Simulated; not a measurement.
Si7Ge

Input file:

```
crystal:
  lattice:
    - [5.4242876429, 0.0, 0.0]
    - [0.0, 5.4242876429, 0.0]
    - [0.0, 0.0, 5.4242876429]
  atoms:
    - { symbol: Si, position: [0.2525976816, 0.2525976816, 0.2525976816] }
    - { symbol: Si, position: [0.0, 0.5, 0.5] }
    - { symbol: Si, position: [0.5, 0.5, 0.0] }
    - { symbol: Si, position: [0.5, 0.0, 0.5] }
    - { symbol: Si, position: [0.7474023184, 0.2525976816, 0.7474023184] }
    - { symbol: Si, position: [0.7474023184, 0.7474023184, 0.2525976816] }
    - { symbol: Si, position: [0.2525976816, 0.7474023184, 0.7474023184] }
    - { symbol: Ge, position: [0.0, 0.0, 0.0] }
basis:
  ecutwfc: 420
kpoints:
  mp_grid: { grid: [8, 8, 8] }
hamiltonian:
  xc: pbesol
scf:
  occupations: { method: gaussian, width: 0.01 }
output:
  forces: true
  stress: true
  eigenvalues: true
  write_density: true
  write_potential: true
  elf: true
  volumetric_format: npy
relax:
  adjacent_minimum: "off"
  f_tol: 0.008
  max_steps: 50
  cell: { stress_tol: 0.08, p_target: 2.0 }
```

Run with:

```sh
dft run input.yaml --threads 2 --pin off --max-ram 5120MiB --backend cpu --events-out ev --progress --plain --runs-dir out
```

Below, planes, directions and counts refer to the conventional cell (a = 5.42 Å, b = 5.42 Å, c = 5.42 Å, α = 90.00°, β = 90.00°, γ = 90.00°).

Space group P-43m; a cell that goes back to a database of computed crystals (as listed there, or changed since), not necessarily the ambient phase.

Computed with DFT PBEsol, scalar-relativistic, plane waves, PAW.

Q: What can the converged valence pseudo-density and electron localisation function tell about the bonding?

A: Si–Si (2.34 Å): ρ at the midpoint is about 0.58 e/Å³; the ELF peaks at about 0.95 between the atoms (localised, covalent bonding).
Si–Ge (2.37 Å): ρ at the midpoint is about 0.56 e/Å³; the ELF peaks at about 0.90 between the atoms; a covalent bond.

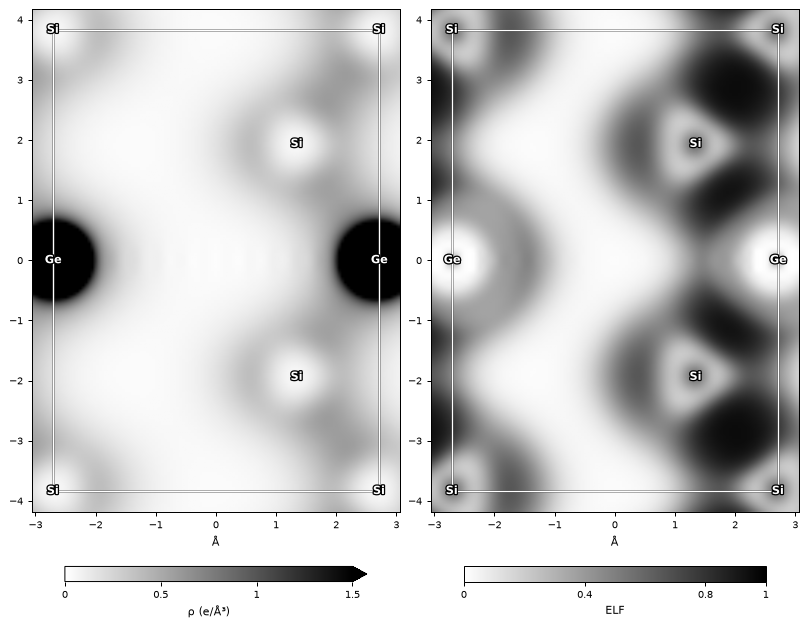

Computed valence pseudo-density and electron localisation function on the (011) plane of the conventional cell, in this order. 

In a PAW calculation such maps are meaningful between the atoms, not at the nuclei.

Timing: the run behind this (8 atoms in its input) took 27 s (wall time) on 2 threads of Arm Neoverse V1, with a peak memory of 0.46 GiB. The host was shared with other jobs. The program was a development build.
